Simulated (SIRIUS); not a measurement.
## A series of single points on Zr

System: Zr (1 atom in the cell).
Method: Kohn-Sham DFT of a periodic cell, PBE, dojo-sr-pbe-0.4.1-standard, no spin polarisation (SIRIUS 7.10.0).

The 7 runs differ only in the geometry, by an even scaling of the cell at fixed fractional positions. The structure derives from an entry of the Crystallography Open Database.

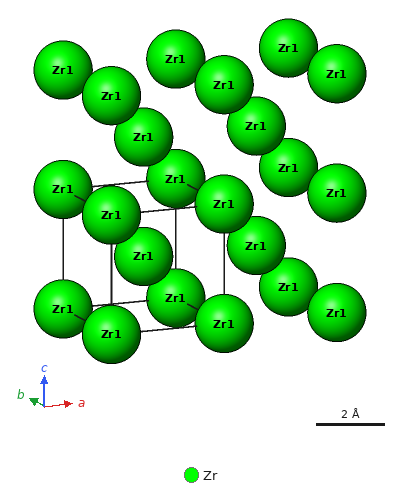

Figure 1. The structure of run 4 (spheres-only view of the cell 2 times as large as that of the calculation, set on its symmetry axes, repeated 2 × 1 × 2, seen slightly off an axis; atoms are numbered from 1 in the order of the input).

## Input of run 4
```
{
  "control": {
    "processing_unit": "cpu",
    "verbosity": 2,
    "num_bands_to_print": 13,
    "print_forces": true,
    "print_stress": true
  },
  "parameters": {
    "electronic_structure_method": "pseudopotential",
    "xc_functionals": ["XC_GGA_X_PBE", "XC_GGA_C_PBE"],
    "gk_cutoff": 8.2,
    "pw_cutoff": 16.4,
    "ngridk": [10, 10, 10],
    "shiftk": [0, 0, 0],
    "smearing": "fermi_dirac",
    "smearing_width": 0.0018374661,
    "num_bands": 13,
    "num_mag_dims": 0,
    "num_dft_iter": 100,
    "energy_tol": 1e-08,
    "density_tol": 1e-06
  },
  "iterative_solver": {
    "type": "davidson",
    "min_tolerance": 1e-09,
    "tolerance_scale": [0.1, 0.25]
  },
  "mixer": {
    "type": "anderson",
    "beta": 0.7,
    "max_history": 8
  },
  "settings": {
    "tol_ne": 1e-10,
    "pseudo_grid_cutoff": 6.5
  },
  "unit_cell": {
    "lattice_vectors": [
      [-3.420404285573, 3.420404285573, 3.420404285573],
      [3.420404285573, -3.420404285573, 3.420404285573],
      [3.420404285573, 3.420404285573, -3.420404285573]
    ],
    "atom_coordinate_units": "lattice",
    "atom_types": ["Zr"],
    "atom_files": {
      "Zr": "Zr.json"
    },
    "atoms": {
      "Zr": [
        [0.0, 0.0, 0.0]
      ]
    }
  }
}
```

Command:
```bash
upf_to_json Zr.upf
OMP_NUM_THREADS=1 sirius.scf --input=sirius.json --output=out.json --task=0
```

Run 5 has the same physical settings and fractional positions; its lattice vectors (Å) are:
```
  -1.821987    1.821987    1.821987
   1.821987   -1.821987    1.821987
   1.821987    1.821987   -1.821987
```

## Results, with one run withheld

| run | volume per atom (Å³) | free energy per atom, from the lowest run given (meV) | pressure (GPa) |
| --- | --- | --- | --- |
| 1 | 22.296 | 2.56 | 1.80 |
| 2 | 22.770 | 0.00 | −0.07 |
| 3 | 23.245 | 2.69 | −1.75 |
| 4 | 23.719 | 10.15 | −3.29 |
| 5 | 24.193 | ? | ? |
| 6 | 24.668 | 37.92 | −6.04 |
| 7 | 25.142 | 57.62 | −7.27 |

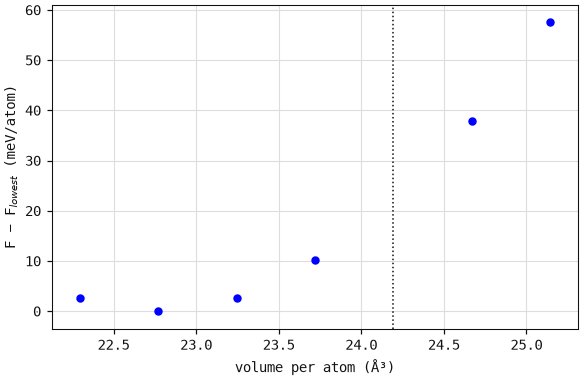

Figure 2. Free energy per atom of the runs given; the dotted line marks run 5.

What should run 5 give?

A cubic polynomial in V^(−2/3) (the Birch–Murnaghan form), fitted to the 6 runs given, misses them by at most 0.02 meV per atom. With x = V^(−2/3) − 0.12153 Å⁻², it reads F = 7.8956 − 5300.9 x + 9.0327e+05 x² − 3.8457e+06 x³ (meV per atom). At run 5 it gives 21.99 meV per atom, and the run itself gives 22.00. The slope of the fit gives a pressure −dF/dV of −4.71 GPa there, and the run prints −4.72 GPa. The fit has its minimum at 22.758 Å³ per atom, where V d²F/dV² gives 84.3 GPa: the bulk modulus at this level, since symmetry fixes the shape and the positions.

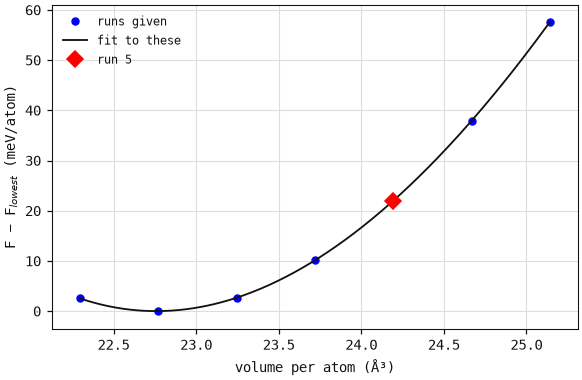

Figure 3. The fit and the withheld run.

## Some lines of the output (run 5)
```
[...]
[find] Free energy (E-TS)             :     -50.61747575 (Ha),    -101.23495150 (Ry)
[find] Efermi                         :       0.48740666
[find] Total energy                   :     -50.61687411 (Ha),    -101.23374821 (Ry)
[find] Free energy (E-TS)             :     -50.61747598 (Ha),    -101.23495196 (Ry)
[find] Efermi                         :       0.48742177
[find] Total energy                   :     -50.61687414 (Ha),    -101.23374827 (Ry)
[find] Free energy (E-TS)             :     -50.61747601 (Ha),    -101.23495203 (Ry)
[find] Efermi                         :       0.48741577
[find] Total energy                   :     -50.61687415 (Ha),    -101.23374829 (Ry)
[find] Free energy (E-TS)             :     -50.61747602 (Ha),    -101.23495204 (Ry)
[find] Efermi                         :       0.48741789
[find] Total energy                   :     -50.61687414 (Ha),    -101.23374829 (Ry)
[find] Efermi                         :       0.48741684
[find] Efermi                         :       0.48741698
```

Run times: 7 timed runs behind this (PBE single point) needed 13 to 14 s of wall time each (median 13 s), on one thread of Arm Neoverse V2. The hosts were shared with other jobs, which can slow a run.
